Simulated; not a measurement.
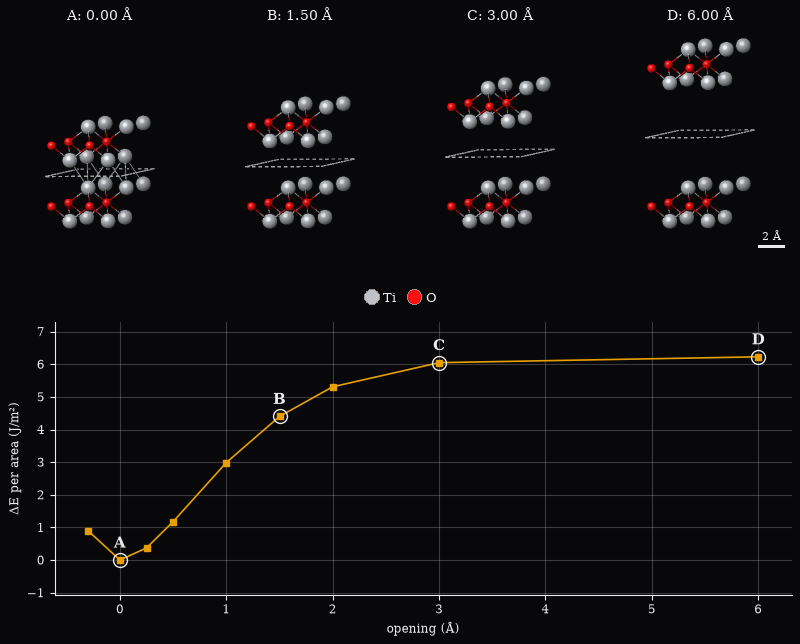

A scan of crystalline Ti$_{2}$O (P-3m1): the crystal is pulled apart rigidly along the normal of the (0 0 1) plane of the conventional cell, at a cut between a plane of Ti below and one of Ti above, 2.24 Å apart. One cut stands in each cell, which starts 14.2 Å high; nothing is relaxed, and the dashed outline marks the cut. The lettered frames are marked on the plot. A ball-and-stick model of the layers on both sides of the cut, seen from the side, nearly along the cut plane.

Computed with DFT PBEsol, scalar-relativistic, plane waves, PAW. Settings: plane-wave cutoff 420 eV; k-point mesh 18 × 18 × 4; occupations gaussian; smearing width 0.15 eV; no spin polarisation. Energies (free energies at the smearing named) are counted from the relaxed crystal.

**Describe the profile.**

At the widest opening, 6.00 Å, the energy has risen by 6.23 J/m², where the curve has levelled off: this is the ideal work of separation, the sum of the two unrelaxed surface energies of a slab 14.2 Å thick. The steepest rise lies between 0.50 Å and 1.00 Å, with a mean traction of about 36 GPa. Pressing the cut together by 0.30 Å costs 0.90 J/m².

The computed points:

```tsv
opening (Å)	ΔE per area (J/m²)
−0.30	0.90
0.00	0.00
0.25	0.37
0.50	1.18
1.00	2.99
1.50	4.40
2.00	5.31
3.00	6.05
6.00	6.23
```

Timing: 9 of the runs behind this (PBEsol single point; inputs of 9 atoms) needed 23 to 41 s of wall time each (median 30 s), on 2 threads of Arm Neoverse V1. Launch command: `dft run input.yaml --threads 2 --pin off --max-ram 5120MiB --backend cpu --events-out ev --progress --plain --runs-dir out`. The hosts were shared, so the times are rough. The program was a development build.
